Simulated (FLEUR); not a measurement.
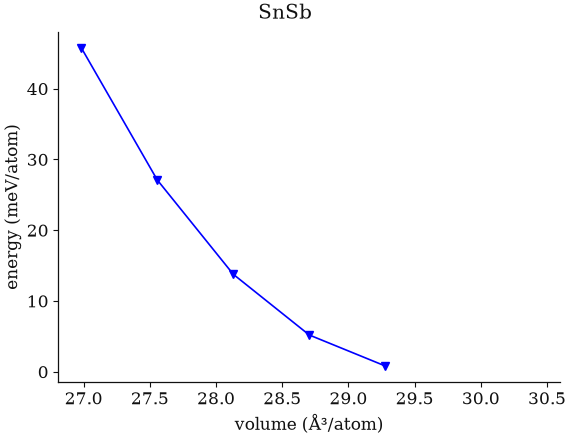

Plotted: energy against volume for SnSb, space group R-3m (No. 166).

Cell as given: a = 4.354 Å, b = 4.354 Å, c = 4.354 Å, α = 59.29°, β = 59.29°, γ = 59.29°; 2 atoms.

Method: all-electron LAPW DFT, no spin polarisation; energies at scaled volumes of the given cell, shape and fractions fixed, counted from the fit's minimum, third-order Birch-Murnaghan fit (FLEUR MaX-R8.1 (later development tree)). Level: PBE.

k mesh 8×8×8; occupations Fermi–Dirac; smearing width 0.05 eV; potentials all electron; program settings basis FLAPW, kmax 4.1 1/bohr.

The points at volume 29.85 Å³/atom and 30.43 Å³/atom are left out of the plot. What values does the calculation give there?

| volume (Å³/atom) | energy (meV/atom) |
| --- | --- |
| 29.85 | 0.17 |
| 30.43 | 2.85 |

Limits of the calculation: the atomic fractions, and in a volume scan the shape, are frozen while scaling, which makes layered, chain and framework solids too stiff.
